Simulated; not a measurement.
**Energy of CsPbCl3 along a strain of the cell**

System: CsPbCl3 (Pmmm, 5 atoms in the cell).
Method: DFT PBEsol, scalar-relativistic, plane waves, PAW, no spin polarisation.

The 7 runs differ only in the geometry, by a strain of the cell at fixed fractional positions. Against run 4, the strain is εxx = −0.96 η and εyy = η. The structure derives from an entry of the Crystallography Open Database.

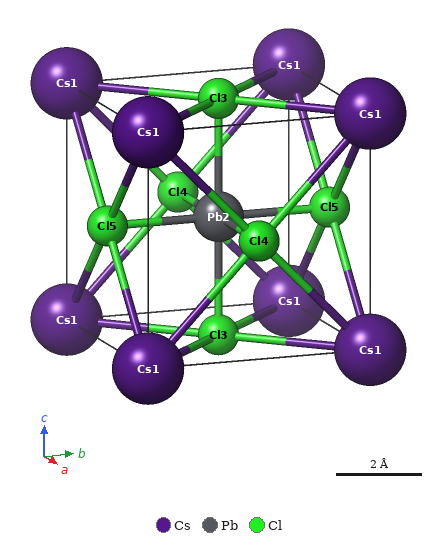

Figure 1. The structure of run 4 (ball-and-stick view of the cell of the calculation, set on other vectors, seen slightly off an axis; atoms are numbered from 1 in the order of the input). An atom can appear more than once, as a periodic image.

## Input of run 4
```yaml
crystal:
  lattice:
    - [5.7311125, 0.0, 0.0]
    - [0.0, 5.4788875, 0.0]
    - [0.0, 0.0, 5.605]
  atoms:
    - { symbol: Cs, position: [0.0, 0.0, 0.0] }
    - { symbol: Pb, position: [0.5, 0.5, 0.5] }
    - { symbol: Cl, position: [0.0, 0.5, 0.5] }
    - { symbol: Cl, position: [0.5, 0.0, 0.5] }
    - { symbol: Cl, position: [0.5, 0.5, 0.0] }
basis:
  ecutwfc: 420
kpoints:
  mp_grid: { grid: [6, 6, 6] }
hamiltonian:
  xc: pbesol
scf:
  occupations: { method: gaussian, width: 0.05 }
output:
  forces: true
  stress: true
  eigenvalues: true
```

Command:
```bash
dft run input.yaml --threads 1 --pin off --max-ram 2560MiB --backend cpu --events-out ev --progress --plain --runs-dir out
```

Run 3 differs from it as follows:
```diff
-    - [5.7311125, 0.0, 0.0]
-    - [0.0, 5.4788875, 0.0]
+    - [5.8151875, 0.0, 0.0]
+    - [0.0, 5.3948125, 0.0]
```

## Results, with one run withheld

| run | strain parameter η (%) | free energy per atom, from the lowest run given (meV) | pressure (GPa) | gap on the mesh (eV) |
| --- | --- | --- | --- | --- |
| 1 | −3.0691 | 32.33 | 0.76 | 1.31 |
| 2 | −2.3018 | 23.38 | 0.61 | 1.39 |
| 3 | −1.5345 | ? | ? | ? |
| 4 | 0.0000 | 5.25 | 0.29 | 1.61 |
| 5 | 0.7673 | 1.96 | 0.23 | 1.68 |
| 6 | 1.5345 | 0.00 | 0.20 | 1.74 |
| 7 | 8.4399 | 42.83 | 0.94 | 1.22 |

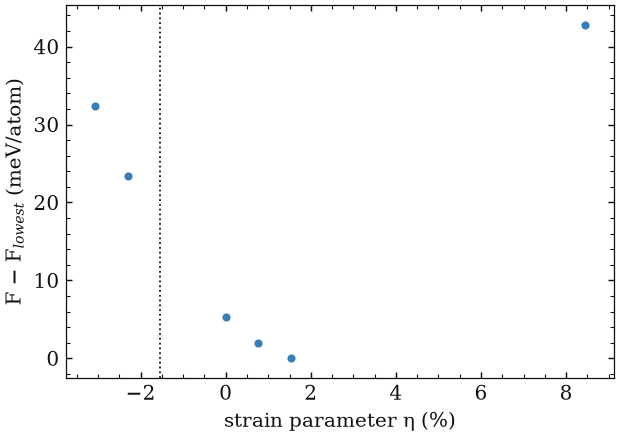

Figure 2. Free energy per atom of the runs given; the dotted line marks run 3.

What should run 3 give?

A cubic polynomial in the coordinate, fitted to the 6 runs given, misses them by at most 0.04 meV per atom. With x = η − 0.8951, it reads F = 1.5263 − 3.0889 x + 1.164 x² − 0.0038517 x³ (meV per atom). At run 3 it gives 15.96 meV per atom, and the run itself gives 15.92. The fit has its minimum at η = 2.2308 %. The gap on the mesh lies between 1.22 eV (run 7) and 1.74 eV (run 6); run 3 has 1.47 eV. These are gaps of this functional on this mesh, which can miss the band edges; they aren't the measured gap.

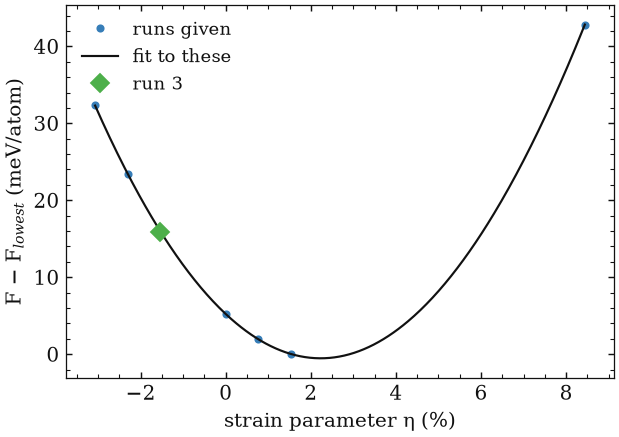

Figure 3. The fit and the withheld run.

## Output, shortened to warnings, some set-up lines, iterations and results (run 3)
```
Basis set: ecut = 420 eV, 3427 PW (Γ), exchange–correlation on 80×80×80 points (8 copies of the dense FFT grid, shifted against one another)
Symmetry: 8 space group operations
k-points: 64 of 216
Initial density: superposition of atomic densities (neutral atoms: chi_scale 0, normalization atom), corrected by the library's trained network
[...]
SCF iter   1: F=—  HF=-20530.549182 eV  |F-HF|=—  |Δ(HF+E_count)|=         —  Δρ=3.19e-3  dr2=2.83e-2  ethr=1.77e-3  ⟨swp⟩=7.6  Hψ=9154  notcnv=0
SCF iter   2: F=—  HF=-20530.540654 eV  |F-HF|=—  |Δ(HF+E_count)|=   8.53e-3  Δρ=1.03e-3  dr2=2.24e-3  ethr=6.44e-5  ⟨swp⟩=2.0  Hψ=2887  notcnv=0  defer=30
SCF iter   3: F=—  HF=-20530.540339 eV  |F-HF|=—  |Δ(HF+E_count)|=   3.15e-4  Δρ=3.56e-4  dr2=1.83e-4  ethr=5.09e-6  ⟨swp⟩=2.0  Hψ=2901  notcnv=0
SCF iter   4: F=—  HF=-20530.540413 eV  |F-HF|=—  |Δ(HF+E_count)|=   7.40e-5  Δρ=6.48e-5  dr2=9.60e-6  ethr=4.16e-7  ⟨swp⟩=2.5  Hψ=2901  notcnv=0
SCF iter   5: F=—  HF=-20530.540417 eV  |F-HF|=—  |Δ(HF+E_count)|=   4.28e-6  Δρ=1.61e-5  dr2=5.33e-7  ethr=2.18e-8  ⟨swp⟩=2.0  Hψ=2547  notcnv=0
SCF iter   6: F=-20530.540418 eV  HF=-20530.540418 eV  |F-HF|=1.41e-8  |Δ(HF+E_count)|=   1.10e-6  Δρ=2.02e-6  dr2=1.31e-8  ethr=2.27e-10  ⟨swp⟩=8.0  Hψ=8307  notcnv=0
SCF 1 converged in 6 iterations: F = -20530.540418 eV  dr2 = 1.31e-8
SCF converged after 6 iterations
Free energy (F): -20530.540418 eV
Harris-Foulkes:  -20530.540418 eV  (|F-HF|=1.41e-8)
Internal energy: -20530.540418 eV  (E = F + TS)
E sigma→0 (E₀):  -20530.540418 eV
Fermi energy:    4.842360 eV
--- Per-component energies (eV) ---
  E_band       = -237.163156
  E_kinetic    = 911.932064
  E_local      = -2673.515831  (includes V_loc(G=0)·N_el)
  E_nonlocal   = 470.305741
  E_hartree    = 1010.615168
  E_xc         = -710.595586
  E_vxc        = -623.843689  (∫ρ·V_xc dr)
  E_paw        = -17161.236775  (= ΣΔE_a)
  E_vpaw       = -343.272965  (= ΣTr[D̂ρ^β])
  E_aug_tail   = 0.000327  (compensation charges beyond the density's cutoff)
  E_ewald      = -2378.487100
  E_core_change = 0.441573  (= ΣΔE_core)
  E_smearing   = -0.000000  (= −TS)
  E_closure    = 0.000000  (closes the sum)
  Σ components = -20530.540418   (vs F -20530.540418, Δ=0.00e0)
--- Forces (eV/Å), atoms counted from 1 ---
  atom   1  Cs     0.00000000     0.00000000     0.00000000
  atom   2  Pb     0.00000000     0.00000000     0.00000000
  atom   3  Cl     0.00000000     0.00000000     0.00000000
  atom   4  Cl     0.00000000     0.00000000     0.00000000
  atom   5  Cl     0.00000000     0.00000000     0.00000000
  max |Σ_I F_I| component: 8.68e-30 eV/Å
--- Stress (GPa, compression-positive) ---
       -1.404109       0.000000       0.000000
        0.000000       2.635311       0.000000
        0.000000       0.000000       0.206815
  P = ⅓ Tr σ = 0.4793 GPa (4.793 kbar)
```

Notes: Spin–orbit coupling is left out, which matters for Pb.

Run times: 7 timed runs behind this (PBEsol single point; inputs of 5 atoms) took 16 to 18 s of wall time each (median 17 s), on one thread of Arm Neoverse V1. The hosts were shared with other jobs. The program was a development build.
